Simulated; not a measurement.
A structure file:

```yaml
crystal:
  lattice:
    - [3.87187, 0.00000, 0.00000]
    - [0.00000, 3.87187, 0.00000]
    - [0.00000, 0.00000, 3.87187]
  atoms:
    - { symbol: Ir, position: [0.00000, 0.00000, 0.00000] }
    - { symbol: Ir, position: [0.00000, 0.50000, 0.50000] }
    - { symbol: Ir, position: [0.50000, 0.00000, 0.50000] }
    - { symbol: Ir, position: [0.50000, 0.50000, 0.00000] }
```

### Before looking at a picture, describe the arrangement of atoms.

The element is iridium. The structure has Fm-3m (No. 225) symmetry and a face-centred cubic lattice. Structure type: face-centred cubic (Cu type). The cell holds four atoms. About every Ir there are twelve Ir in a cuboctahedral arrangement at 2.74 Å. The bonds build a three-dimensional framework.

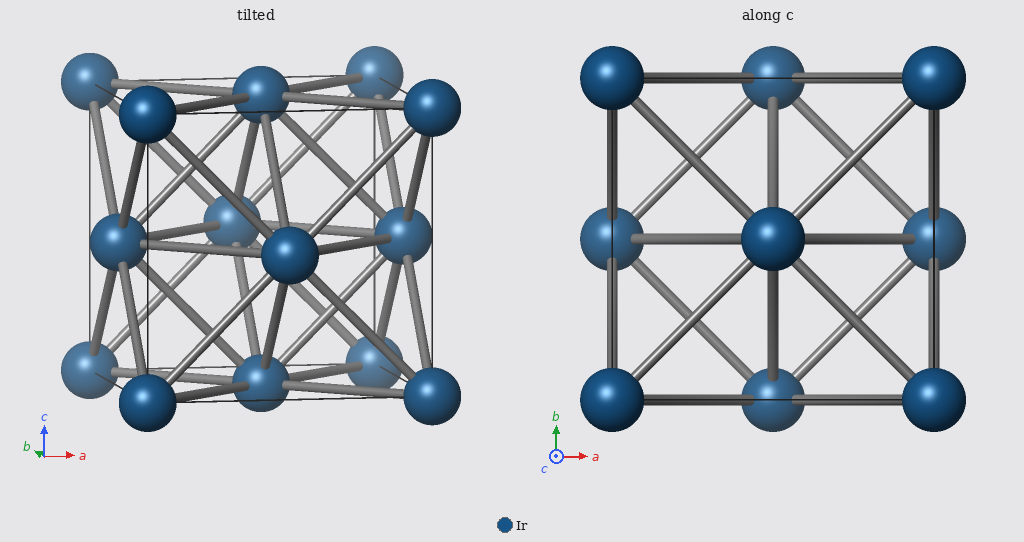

We look at a ball-and-stick model of the crystal slightly off an axis and along the c axis. The frame is the conventional unit cell; atoms at its boundary are shown with their periodic copies. Colours: iridium blue.

It goes back to a structure as deposited in the Crystallography Open Database. What is shown is the relaxed result from DFT PBE, scalar-relativistic, plane waves, PAW.

Timing: the PBE cell relaxation behind this took 2.6 min of wall time on 2 threads of Intel Xeon Platinum 8259CL (Skylake/Cascade Lake), with a peak memory of 0.78 GiB. The command was `dft run input.yaml --threads 2 --pin off --max-ram 5120MiB --backend cpu --events-out ev --progress --plain --runs-dir out`. The host was shared, and the program was a development build.
